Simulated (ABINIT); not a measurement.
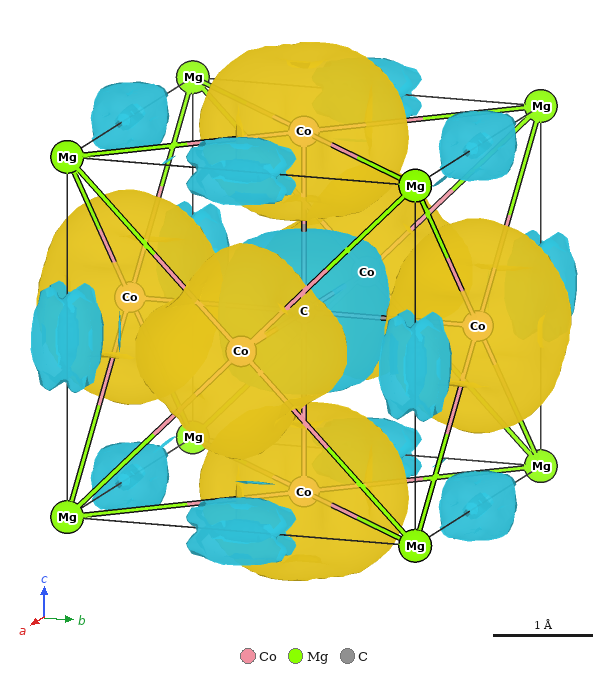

Figure. MgCo3C. Isosurfaces of the spin density (up minus down) at +0.006 (yellow) and −0.006 e/Å³ (cyan), seen slightly off an axis. Sticks mark near contacts.

Space group Pm-3m; a structure from a database of computed crystals, not necessarily the ambient phase; spin-polarised.

Level of theory: ABINIT, ABINIT Kohn-Sham DFT of a periodic cell, PBE, JTH PAW PBE v2.0.

Core electrons are frozen (PAW), and the valence fields are smoothed inside the atomic spheres.

```cif
data_structure
_symmetry_space_group_name_H-M 'P 1'
_symmetry_Int_Tables_number 1
_cell_length_a 3.7624
_cell_length_b 3.7624
_cell_length_c 3.7624
_cell_angle_alpha 90.000
_cell_angle_beta 90.000
_cell_angle_gamma 90.000
_cell_volume 53.26
loop_
_atom_site_label
_atom_site_type_symbol
_atom_site_fract_x
_atom_site_fract_y
_atom_site_fract_z
_atom_site_occupancy
Co1 Co 0.50000 0.50000 0.00000 1
Co2 Co 0.50000 0.00000 0.50000 1
Co3 Co 0.00000 0.50000 0.50000 1
Mg1 Mg 0.00000 0.00000 0.00000 1
C1 C 0.50000 0.50000 0.50000 1
```

Question: Describe the spin distribution.

Answer: The spin density sits on Co: +0.4 μB (×3) in one cell of 5 atoms: parallel moments (a ferromagnetic arrangement) in this solution. The cell of the calculation (5 atoms) carries 1.1 μB of net spin moment.

Run time: the PBE single point behind this (5 atoms in its input) took 5 min of wall time on one thread of Intel Xeon. The command was `abinit run.abi > log 2>&1`. The host was shared with other jobs.
